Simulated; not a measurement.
# Single-point calculation, with input and output: CsBr

System: CsBr (Pm-3m, 2 atoms in the cell).
Method: DFT PBEsol, scalar-relativistic, plane waves, PAW, no spin polarisation.

The structure derives from an entry of the Crystallography Open Database. Figures and captions count atoms from 1; the log counts them from 0 in places.

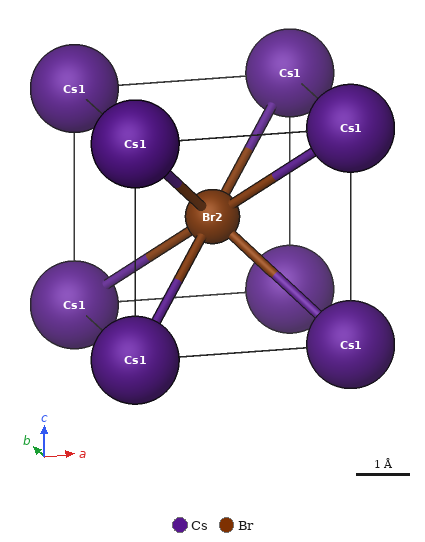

*The structure (ball-and-stick view of the cell of the calculation, seen slightly off an axis; atoms are numbered from 1 in the order of the input).*

Near neighbours in the crystal (not all of them lie inside the picture): Cs has 8 Br at 3.71 Å; Br has 8 Cs at 3.71 Å.

## Key numbers

- outcome: converged
- space group (tolerance 0.01 Å): Pm-3m (221)
- electrons treated: 16
- free energy: −8325.8277 eV
- Fermi energy: 5.149 eV
- gap on the k-point mesh: 4.34 eV
- pressure: −0.45 GPa
- largest force (length of the vector): under 0.001 eV/Å
- hardware: 1 thread of Arm Neoverse N1, 98 GiB of memory available, shared host
- wall time: 16 s
- peak memory: 0.32 GiB

## The input
```yaml
crystal:
  lattice:
    - [4.286, 0.0, 0.0]
    - [0.0, 4.286, 0.0]
    - [0.0, 0.0, 4.286]
  atoms:
    - { symbol: Cs, position: [0.0, 0.0, 0.0] }
    - { symbol: Br, position: [0.5, 0.5, 0.5] }
basis:
  ecutwfc: 420
  fft_grid_basis: typed
kpoints:
  mp_grid: { grid: [8, 8, 8] }
hamiltonian:
  xc: pbesol
  pseudopotentials: { kind: paw }
scf:
  occupations: { method: gaussian, width: 0.05 }
output:
  forces: true
  stress: true
  eigenvalues: true
  bader: true
  write_density: true
  volumetric_format: npy
```

Launch command:
```bash
dft run input.yaml --threads 1 --pin off --max-ram 2560MiB --backend cpu --events-out ev --progress --plain --runs-dir out
```

## What the program printed
```
Engine: dft, aarch64-unknown-linux-gnu
Pseudopotentials: kind: paw
Pseudopotential: Cs, paw, valence charge 9, recommended cutoff 420 eV (normal), Cs.paw
Pseudopotential: Br, paw, valence charge 7, recommended cutoff 420 eV (normal), Br.paw
Functional definition: PBEsol
  exchange = pbesol_x
  correlation = pbesol_c
Crystal: 2 atoms, lattice volume = 78.733 Å³
Basis set: ecut = 420 eV, 1551 PW (Γ), exchange–correlation on 60×60×60 points (8 copies of the dense FFT grid, shifted against one another)
Bands: 12, of which v1, the nominal top of the filled ones, is band 8 counted from 1 (7 counted from 0)
Symmetry: 48 space group operations
Space group: Pm-3m (ITA 221), of the structure as read, at distance tolerance 4.3e-5 Å
k-points: 35 of 512
Non-local potential: Cs, projectors of the file, l = 0: 3, l = 1: 2, l = 2: 2, l = 3: 2
Non-local potential: Br, projectors of the file, l = 0: 2, l = 1: 2, l = 2: 2
PAW form: soft (Blöchl's): semilocal exchange-correlation on the pseudo side does not see the compensation charge
PAW frozen core: Cs, regenerated for the run's functional, and the local potential with it (the file was generated under x = pbe(κ = 0.804, μ = 0.2195149727645171), c = pbe(β = 0.06672455060314922))
PAW frozen core: Br, regenerated for the run's functional, and the local potential with it (the file was generated under x = pbe(κ = 0.804, μ = 0.2195149727645171), c = pbe(β = 0.06672455060314922))
PAW one-centre angular grid: Cs, 194 points (default); XC on 64 Gauss nodes
PAW one-centre angular grid: Br, 110 points (default); XC on 64 Gauss nodes
Initial density: superposition of atomic densities (neutral atoms: chi_scale 0, normalization atom), corrected by the library's trained network
Initial wavefunctions: pseudopotential atomic-orbital guess
Functional: x = pbesol(κ = 0.804, μ = 0.12345679012345678), c = pbesol(β = 0.046)
SCF iter   1: F=—  HF=-8325.827629 eV  |F-HF|=—  |Δ(HF+E_count)|=         —  Δρ=1.82e-3  dr2=4.44e-3  ethr=1.77e-3  ⟨swp⟩=8.0  Hψ=2936  notcnv=0
preconditioner: auto → Resta (q_TF=auto, 2.092 Å⁻¹)  ε∞=2.8  [insulator: Δε(μ)=4.307 eV  Ē_g=11.620 eV  σ=0.050 eV  W_gap=1.00  n_scr=18 (ndim 8)  ℏωp=15.7 eV  f_vac=0.000  D(μ)=0.00/eV (n_scr^D=0)  ε∞_Penn≈2.8]
SCF iter   2: F=—  HF=-8325.827384 eV  |F-HF|=—  |Δ(HF+E_count)|=   2.46e-4  Δρ=9.45e-4  dr2=9.86e-4  ethr=2.78e-5  ⟨swp⟩=2.3  Hψ=943  notcnv=0
SCF iter   3: F=—  HF=-8325.827627 eV  |F-HF|=—  |Δ(HF+E_count)|=   2.43e-4  Δρ=2.13e-4  dr2=3.29e-5  ethr=6.16e-6  ⟨swp⟩=2.1  Hψ=572  notcnv=0
SCF iter   4: F=—  HF=-8325.827673 eV  |F-HF|=—  |Δ(HF+E_count)|=   4.59e-5  Δρ=3.08e-5  dr2=8.94e-7  ethr=2.05e-7  ⟨swp⟩=2.3  Hψ=695  notcnv=0
iter 5 did not close the SCF: its close was put off for the readings that it lacked (scf_convergence_deferred on its scf_iter line)
SCF iter   5: F=-8325.827673 eV  HF=-8325.827673 eV  |F-HF|=1.15e-9  |Δ(HF+E_count)|=   5.33e-7  Δρ=7.90e-6  dr2=5.67e-8  ethr=5.59e-9  ⟨swp⟩=2.0  Hψ=672  notcnv=0
SCF iter   6: F=-8325.827673 eV  HF=-8325.827673 eV  |F-HF|=3.22e-10  |Δ(HF+E_count)|=   2.03e-8  Δρ=1.24e-6  dr2=1.55e-9  ethr=3.54e-10  ⟨swp⟩=4.0  Hψ=2292  notcnv=0
SCF 1 converged in 6 iterations: F = -8325.827673 eV  dr2 = 1.55e-9
  greatest PAW one-centre occupation: 0.926 electrons in one spin orbital (limit 2), on the Cs atom at site 0 (counted from 0), in its partial waves of l = 0
SCF converged after 6 iterations
Free energy (F): -8325.827673 eV
Harris-Foulkes:  -8325.827673 eV  (|F-HF|=3.22e-10)
Internal energy: -8325.827673 eV  (E = F + TS)
E sigma→0 (E₀):  -8325.827673 eV
Fermi energy:    5.148996 eV
--- Per-component energies (eV) ---
  E_band       = -58.671348
  E_kinetic    = 276.589452
  E_local      = -414.510203  (includes V_loc(G=0)·N_el)
  E_nonlocal   = 101.627682
  E_hartree    = 121.190601
  E_xc         = -435.312234
  E_vxc        = -231.415880  (∫ρ·V_xc dr)
  E_paw        = -7186.301882  (= ΣΔE_a)
  E_vpaw       = -33.343284  (= ΣTr[D̂ρ^β])
  E_aug_tail   = -0.000001  (compensation charges beyond the density's cutoff)
  E_ewald      = -789.347517
  E_core_change = 0.236430  (= ΣΔE_core)
  E_smearing   = -0.000000  (= −TS)
  E_closure    = -0.000000  (closes the sum)
  Σ components = -8325.827673   (vs F -8325.827673, Δ=0.00e0)
--- Forces (eV/Å), atoms counted from 1 ---
  atom   1  Cs    -0.00000000     0.00000000     0.00000000
  atom   2  Br     0.00000000     0.00000000     0.00000000
  max |Σ_I F_I| component: 1.35e-30 eV/Å
--- Stress (GPa, compression-positive) ---
       -0.449429       0.000000       0.000000
        0.000000      -0.449429       0.000000
        0.000000       0.000000      -0.449429
  P = ⅓ Tr σ = -0.4494 GPa (-4.494 kbar)
--- Band table (eV; the first three rows and the last of 35) ---
  k-point 0: bands = ["-16.7580", "-9.4038", "-3.3312", "-3.3312", "-3.3312", "2.9807", "2.9807", "2.9807", "7.3166", "7.7964", "7.7964", "12.1015"]
  k-point 1: bands = ["-16.7501", "-9.4058", "-3.3958", "-3.3154", "-3.3154", "2.7197", "2.9507", "2.9507", "7.7121", "7.8974", "8.1496", "11.9852"]
  k-point 2: bands = ["-16.7308", "-9.4115", "-3.5414", "-3.2767", "-3.2767", "2.2015", "2.8764", "2.8764", "8.1856", "8.6441", "9.0565", "11.8218"]
  k-point 34: bands = ["-16.6122", "-9.2217", "-3.7452", "-3.7452", "-3.7452", "1.7761", "1.7761", "1.7761", "11.2544", "11.2544", "11.2544", "12.0000"]
--- Bader charges: 2 sites ---
  site symbol  charge [e]  shift [e]
     0     Cs      0.8056     0.0000
     1     Br     -0.8056     0.0000
  estimated error of the sums over rays = 1.1e-4 e
```

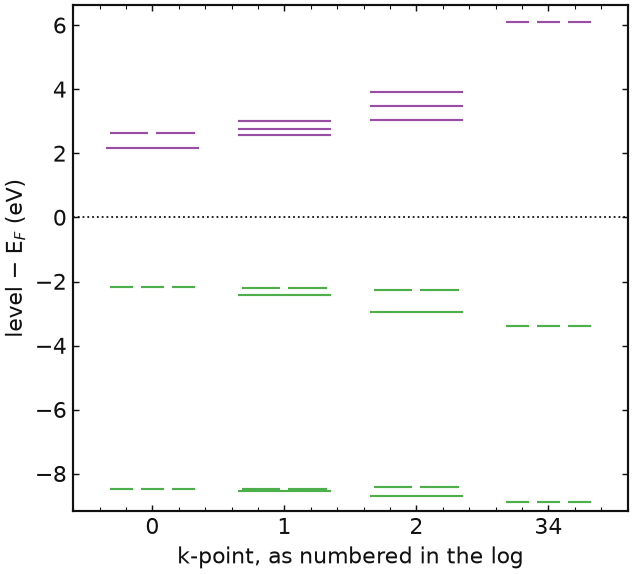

*Kohn–Sham levels near the Fermi level (dotted) at the few k-points that the log prints; levels within 0.02 eV of each other stand side by side.*

Among these points the highest filled and lowest empty levels are 4.34 eV apart, which is the gap on the mesh.
